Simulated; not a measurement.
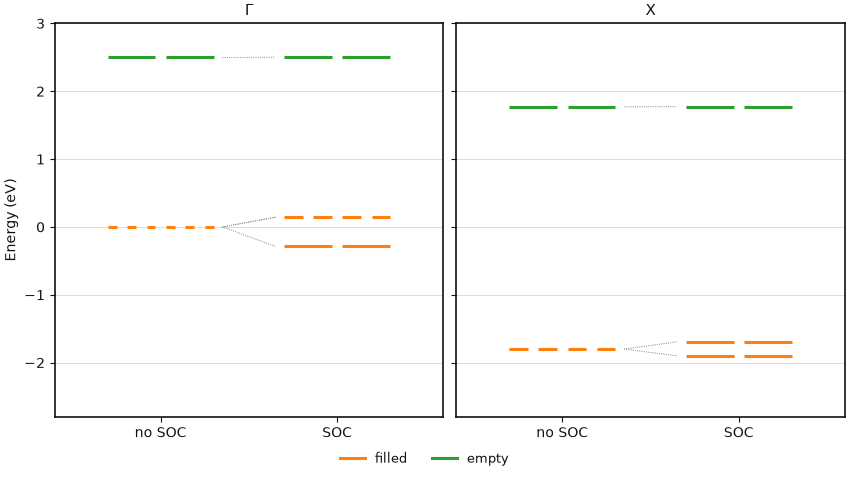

Levels at Γ and X, each bar one state with spin counted. Zero is the valence top without spin-orbit coupling, and the two sets are aligned on the mean of the six top valence states at Γ.

System: rocksalt MgSe, space group Fm-3m, 2 atoms in the primitive cell; cubic a = 5.451 Å. Run without spin-orbit coupling: PBEsol, all-electron LAPW, 6×6×6 k mesh, Fermi-Dirac smearing of 0.05 eV. Run with it: PBEsol, all-electron LAPW, relativistic spinors, 6×6×6 k mesh, Fermi-Dirac smearing of 0.05 eV. Neither carries moments.

> How does spin-orbit coupling split the valence top at Γ?

The threefold valence top at Γ (six states with spin) splits into a fourfold level on top and a twofold one 0.43 eV below it, the split-off level.

> What happens to the direct gaps?

The vertical gap goes from 2.50 to 2.36 eV at Γ and from 3.57 to 3.47 eV at X. A third of the splitting is 0.14 eV, which accounts for the change at Γ: the fourfold level rises by about that much.

> And the smallest gap over all k points computed?

It narrows from 1.77 eV (valence top at Γ, conduction bottom at X) to 1.63 eV.

LDA, GGA and most meta-GGA functionals understate gaps.

Wall time of the runs with 2 atoms in the input: PBEsol band structure, 6.8 s; PBEsol band structure with spin-orbit coupling, 53 s. They ran on one thread of Arm Neoverse V1. Each time covers all that its run computed. The hosts were shared, so the times are rough. The program was a development build.
